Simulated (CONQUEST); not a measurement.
**A series of single points on Zr₂Au**

System: Zr₂Au (I4/mmm, 6 atoms in the cell).
Method: Kohn-Sham DFT of a periodic cell, PBE, PseudoDojo NC PBE, no spin polarisation (CONQUEST 1.3).

The 7 runs differ only in the geometry, by an even scaling of the cell at fixed fractional positions. The structure derives from an entry of the Crystallography Open Database.

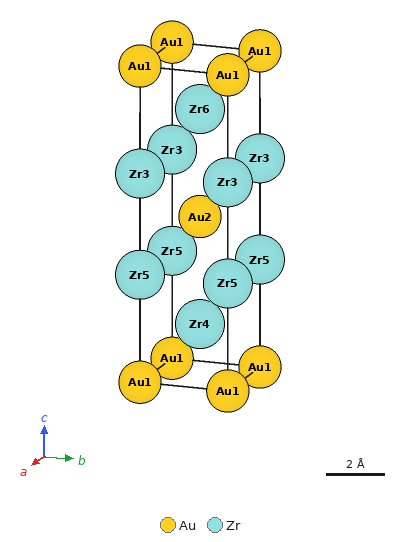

Figure 1. The structure of run 4 (spheres-only view of the cell of the calculation, seen slightly off an axis; atoms are numbered from 1 in the order of the input).

### Input of run 4
```
IO.Title Zr2Au
IO.Coordinates coords.dat
IO.FractionalAtomicCoords T
IO.Iprint 2
IO.Iprint_init 1
General.NumberOfSpecies 2
General.PseudopotentialType hamann
AtomMove.TypeOfRun static
AtomMove.FullStress T
Grid.PointsAlongX 32
Grid.PointsAlongY 32
Grid.PointsAlongZ 108
DM.SolutionMethod diagon
Diag.MPMesh T
Diag.GammaCentred T
Diag.MPMeshX 8
Diag.MPMeshY 8
Diag.MPMeshZ 3
Diag.kT 0.00183747
minE.SCTolerance 1e-6
SC.MaxIters 100
IO.AtomChargeOutput T
%block ChemicalSpeciesLabel
1 196.970 Au
2 91.220 Zr
%endblock
```

Command:
```bash
OMP_NUM_THREADS=1 Conquest
```

Lattice vectors (Å) and fractional positions of run 4:
```
   3.272000    0.000000    0.000000
   0.000000    3.272000    0.000000
   0.000000    0.000000   11.500000
Au  0.000000  0.000000  0.000000
Au  0.500000  0.500000  0.500000
Zr  0.000000  0.000000  0.660000
Zr  0.500000  0.500000  0.160000
Zr  0.000000  0.000000  0.340000
Zr  0.500000  0.500000  0.840000
```

Run 6 has the same physical settings and fractional positions; its lattice vectors (Å) are:
```
   3.315058    0.000000    0.000000
   0.000000    3.315058    0.000000
   0.000000    0.000000   11.651333
```

### Results, with one run withheld

```tsv
run	volume per atom (Å³)	free energy per atom, from the lowest run given (meV)	pressure (GPa)
1	19.289	104.64	16.60
2	19.699	67.25	12.68
3	20.109	38.64	9.67
4	20.520	17.75	6.48
5	20.930	5.48	3.40
6	21.341	?	?
7	21.751	0.00	−1.30
```

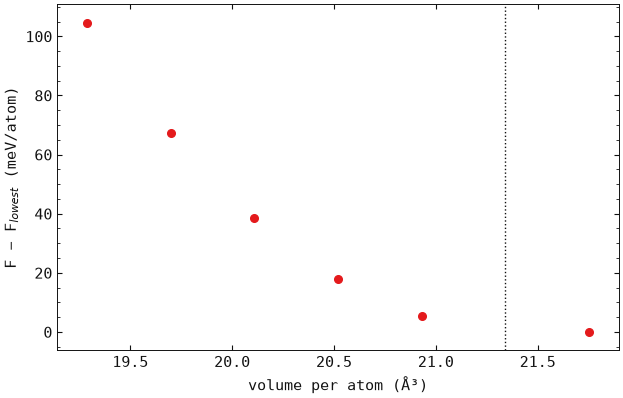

Figure 2. Free energy per atom of the runs given; the dotted line marks run 6.

Estimate the energy of run 6 from the others.

A cubic polynomial in V^(−2/3) (the Birch–Murnaghan form), fitted to the 6 runs given, misses them by at most 0.33 meV per atom. With x = V^(−2/3) − 0.13413 Å⁻², it reads F = 25.259 + 10868 x + 1.1028e+06 x² − 3.6974e+06 x³ (meV per atom). At run 6 it gives −0.59 meV per atom, and the run itself gives −0.20. The slope of the fit gives a pressure −dF/dV of 0.98 GPa there, and the run prints 1.17 GPa. The two needn't agree exactly: the fit is approximate, and the printed stress carries an error of its own. The fit has its minimum at 21.503 Å³ per atom, where V d²F/dV² gives 128 GPa. Cell shape and fractional positions are held, so this is the stiffness under even scaling; the relaxed bulk modulus wasn't computed.

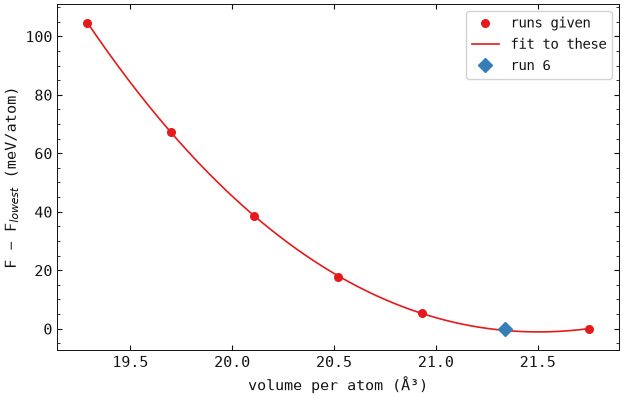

Figure 3. The fit and the withheld run.

### Some lines of the output (run 6)
```
[...]
          DFT Total Energy                 :      -498.862367581302919 Ha
          Free Energy (E-TS)               :      -498.917637666081248 Ha
          DFT Total Energy                 :      -498.907329283225522 Ha
          Free Energy (E-TS)               :      -498.915686905278960 Ha
          DFT Total Energy                 :      -498.914383586279484 Ha
          Free Energy (E-TS)               :      -498.915551549226677 Ha
          DFT Total Energy                 :      -498.914717497777019 Ha
          Free Energy (E-TS)               :      -498.915534996450617 Ha
          DFT Total Energy                 :      -498.914756097630800 Ha
          Free Energy (E-TS)               :      -498.915535004449566 Ha
          DFT Total Energy                 :      -498.914756861829176 Ha
      | Free Energy as E-TS      =      -498.915535004449566 Ha
      |* DFT total energy        =      -498.914756861829176 Ha
    force: Average pressure:      1.17332106 GPa
```

Notes: Spin–orbit coupling is left out, which matters for Au. With a small basis of atomic orbitals these values can differ much from converged plane-wave results.

Cost: 7 timed runs behind this (PBE equation of state) took 2.1 to 2.4 min of wall time each (median 2.2 min), on one thread of AMD EPYC 9B14 (Zen 4). The hosts were shared with other jobs.
